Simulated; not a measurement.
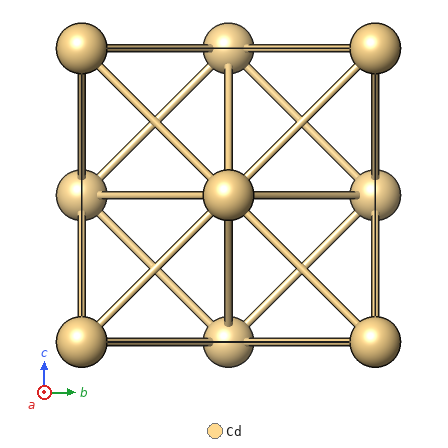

Ball-and-stick drawing of the structure, looking along the a axis. The parallelepiped is the conventional unit cell.

Size of the cell: a = 4.405 Å, b = 4.405 Å, c = 4.405 Å, α = 90.00°, β = 90.00°, γ = 90.00°.

The composition is Cd.

Q: What kind of lattice is this?

A: Face-centred cubic.

Q: Does the bonding give isolated units, chains, sheets or a framework?

A: The bonds build a three-dimensional framework.

Origin of the cell: a structure listed in the Materials Project. The cell was then strained or its atoms displaced on purpose. It was the input of a calculation with the program.

Run time: the r2SCAN single point behind this took 3.6 s on one thread (processor not recorded). The program was a development build.
